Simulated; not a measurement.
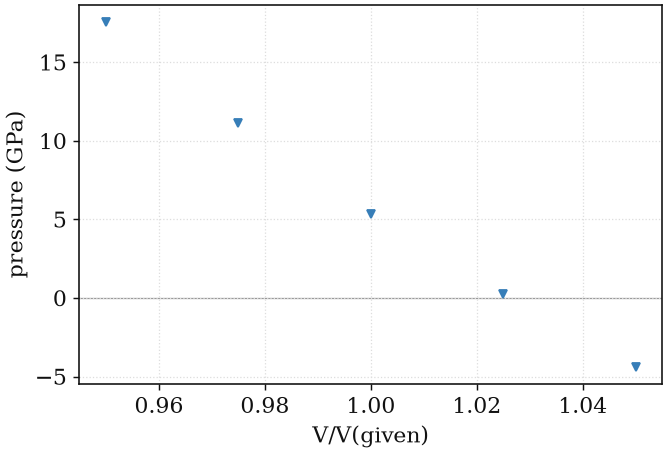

The figure shows the pressure against V/V(given).

Computed with an electronic-structure code: periodic Kohn-Sham DFT of a crystal at fixed atoms, scaled to the stated factor times the given cell; pressure positive in compression. Level: r2SCAN.

**For which of these solids was it computed?**
A. ZrRh, Pm-3m (No. 221), 17.7 Å³/atom
B. C, Fd-3m (No. 227), 5.6 Å³/atom
C. Ta, Fm-3m (No. 225), 18.2 Å³/atom

C, Ta: pressure from −4.4 GPa to 17.6 GPa. The others give: ZrRh, pressure from −6.7 GPa to 7.2 GPa; C, pressure from −23.7 GPa to 30.7 GPa.

For C, limits of the calculation: PAW files made with PBE.

For Ta, limits of the calculation: PAW files made with PBE; no spin-orbit coupling on heavy atoms.

Timing: 15 timed runs behind this needed 1.8 to 25 s of wall time each (median 6.1 s), on one thread (processor not recorded). The program was a development build.
